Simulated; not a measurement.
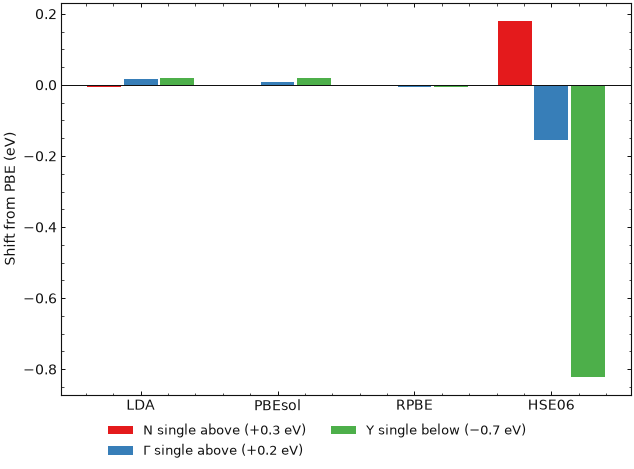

Levels near the Fermi level of CuO, space group Cc (No. 9), 4 atoms in the primitive cell (a = 2.90 Å, b = 2.90 Å, c = 5.13 Å, α = 97.78°, β = 97.78°, γ = 72.32°), a metal, by five methods on one cell, as shifts from PBE. Each level is counted from the Fermi level of its run and named by k point, degeneracy (spin aside) and side; the legend gives its PBE energy. In reduced coordinates of the cell that was run, N is (−0.5, 0, 0) and Y is (−0.5, −0.5, 0). The cell is at 6 GPa in PBE.

> Which method departs most from PBE, and how?

HSE06: it moves N single above by +0.18 eV, Γ single above by −0.16 eV and Y single below by −0.82 eV. Exact exchange pushes filled levels down from the Fermi level and so widens the occupied bands. At these levels the other methods stay within 0.02 eV of PBE.

| method | N single above (eV) | Γ single above (eV) | Y single below (eV) |
| --- | --- | --- | --- |
| LDA | 0.28 | 0.23 | −0.63 |
| PBE | 0.29 | 0.21 | −0.65 |
| PBEsol | 0.29 | 0.22 | −0.63 |
| RPBE | 0.29 | 0.21 | −0.66 |
| HSE06 | 0.47 | 0.06 | −1.47 |

Settings. LDA: built-in PAW, 10×10×5 k mesh, 420 eV cutoff, Fermi-Dirac smearing of 0.05 eV. PBE: built-in PAW, 10×10×5 k mesh, 420 eV cutoff, Fermi-Dirac smearing of 0.05 eV. PBEsol: built-in PAW, 10×10×5 k mesh, 420 eV cutoff, Fermi-Dirac smearing of 0.05 eV. RPBE: built-in PAW, 10×10×5 k mesh, 420 eV cutoff, Fermi-Dirac smearing of 0.05 eV. HSE06: built-in PAW, 6×6×3 k mesh, 420 eV cutoff, Fermi-Dirac smearing of 0.05 eV. No run carries moments or holds spin-orbit coupling.

The run has no spin polarisation, though such a crystal can be magnetic. The cell was derived from a database entry in an earlier step, so it needn't be the measured one. LDA, PBE, PBEsol and RPBE: semilocal functionals often make such compounds metallic where correlation or magnetic order opens a gap, which also shifts bond lengths. LDA, PBEsol, RPBE and HSE06: the PAW data sets were made with another functional. HSE06: the k mesh is coarse, so the values aren't converged, least of all with exact exchange. The meshes or smearings differ, which moves the Fermi levels by some hundredths of an eV or more.

Wall times with 4 atoms in the input: PBE single point, 7.1 s; LDA single point, 8.4 s; RPBE single point, 8.6 s; PBEsol band structure, 16 s; HSE06 band structure, 5 min. They ran on 2 threads of Arm Neoverse V1 or Intel Xeon Platinum 8259CL (Skylake/Cascade Lake). Launch command of the longest: `dft run input.yaml --threads 2 --pin off --max-ram 5632MiB --backend cpu --events-out ev --progress --plain --runs-dir out`. This isn't a like-for-like benchmark. The hosts were shared, so the times are rough. The program was a development build.
